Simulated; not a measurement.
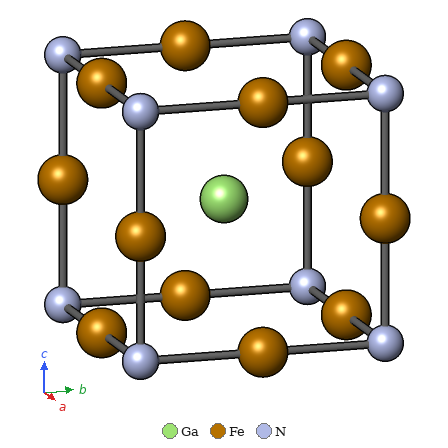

System: GaFe₃N, space group Pm-3m (No. 221). The picture shows the cell.

Structure:
```
CELL_PARAMETERS angstrom
3.72874 0.00000 0.00000
0.00000 3.72874 0.00000
0.00000 0.00000 3.72874
ATOMIC_POSITIONS crystal
Ga 0.50000 0.50000 0.50000
Fe 0.50000 0.00000 0.00000
Fe 0.00000 0.50000 0.00000
Fe 0.00000 0.00000 0.50000
N 0.00000 0.00000 0.00000
```

How it was computed, with an electronic-structure code: several magnetic starts of one crystal ranked at fixed atoms, signs over the magnetic atoms (u up, d down), a propagation vector with a half doubling the cell with reversed moments; plane-wave DFT of a periodic cell. Level: PBE.

| setting | value |
| --- | --- |
| cell charge | 0 e |
| exact exchange fraction | 0 |
| dispersion correction | none |
| potentials | PAW default |
| wave cutoff | 420 eV |
| k mesh | 10x10x10 |
| occupation rule | Gaussian |
| occupation width | 0.1 eV |

The k mesh is that of the cell as given; doubled cells use half as many points along the doubled vectors; key: 1 = non-magnetic; 2 = ferromagnetic; 3 = parallel large; 4 = ferrimagnetic (signs uud); 5 = antiferromagnetic doubled q=(0 0 1/2); 6 = antiferromagnetic doubled q=(1/2 1/2 1/2); 7 = parallel small.

Predict the energy above the lowest of each magnetic start.

No. 7 ended non-magnetic. Among these starts the lowest are no. 2 and no. 3, which are equal within what the calculation resolves; the next, no. 5, is 3.9 meV/atom higher.

```tsv
magnetic start	energy above the lowest (meV/atom)	largest site moment (μB)	final order
no. 1	14.6	0.000	non-magnetic
no. 2	0.0	1.535	ferromagnetic
no. 3	0.0	1.535	ferromagnetic
no. 4	4.0	1.487	ferrimagnetic
no. 5	3.9	1.435	antiferromagnetic
no. 6	24.1	1.268	antiferromagnetic
no. 7	14.6	0.000	non-magnetic
```

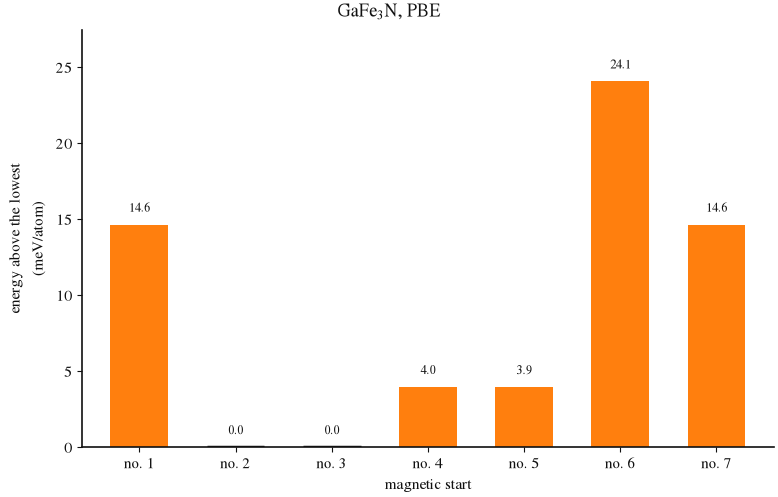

Caveats: in some of the runs the starting moments died away.

Timing: 7 timed runs behind this (PBE single point; inputs of 5 to 10 atoms) took 4.9 s to 2.6 min of wall time each (median 32 s), on one thread of Arm Neoverse V2. Launch command: `dft run input.yaml --threads 1 --pin off --max-ram 2560MiB --backend cpu --events-out ev --progress --plain --runs-dir out`. The hosts were shared, so the times are rough. The program was a development build.
